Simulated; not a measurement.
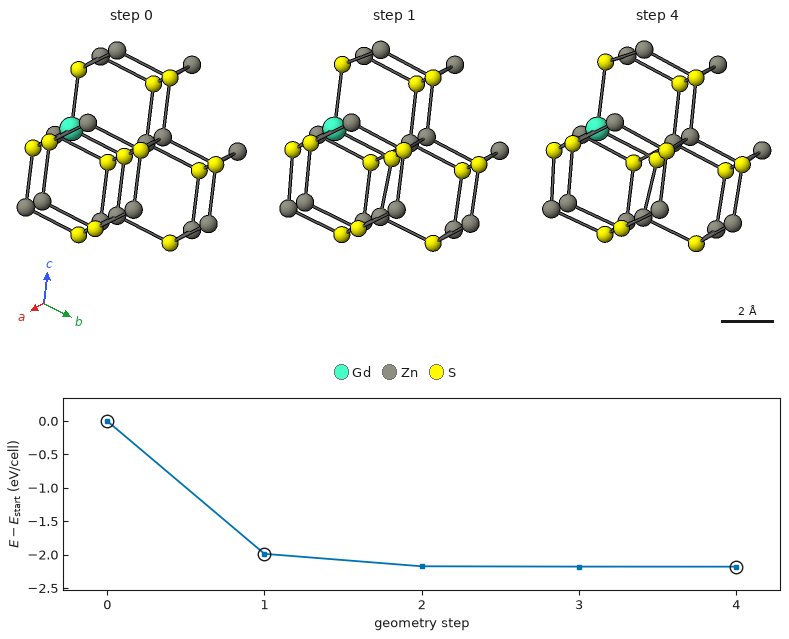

Frames of a relaxation of a defect cell of composition GdZn₁₅S₁₆, marked on the history of the run. A ball-and-stick model of the atoms within 5.0 Å of the atom that moves most (axes of the cell of the calculation (origin shifted)), seen slightly off an axis.

Level of theory: DFT PBEsol, scalar-relativistic, plane waves, PAW. Settings: plane-wave cutoff 420 eV; k-point mesh 2 × 2 × 2; occupations gaussian; smearing width 0.02 eV; mesh shifted by (0.5, 0.5, 0.5); collinear spin; atoms relaxed in a fixed cell; force threshold 0.03 eV/Å; at most 40 steps.

Describe the path.

Answer. The largest moves, 0.29 Å, are those of S atoms. Largest moves by element: S 0.29 Å, Zn 0.07 Å. Gd stays in place. The lattice vectors keep their values. Among the contacts that change: Gd–S 2.319 → 2.613 Å, S–Zn 2.319 → 2.296 Å. Bond angles that change, for instance: S–Zn–S 109.5° → 101.8°, Gd–S–Zn 109.5° → 102.9°, Zn–S–Zn 109.5° → 115.1°. The energy falls by 2.179 eV per cell of the calculation in 4 geometry steps. The largest force component goes from 2.4 to 0.003 eV/Å. Cost: 87 s on 8 threads of Arm Neoverse V1 (shared host), peak memory 2.3 GiB. From step 0 to 1: S atoms move most (0.20 Å), energy −1.986 eV per cell of the calculation. From step 1 to 4: S atoms move most (0.09 Å), energy −0.192 eV per cell of the calculation.
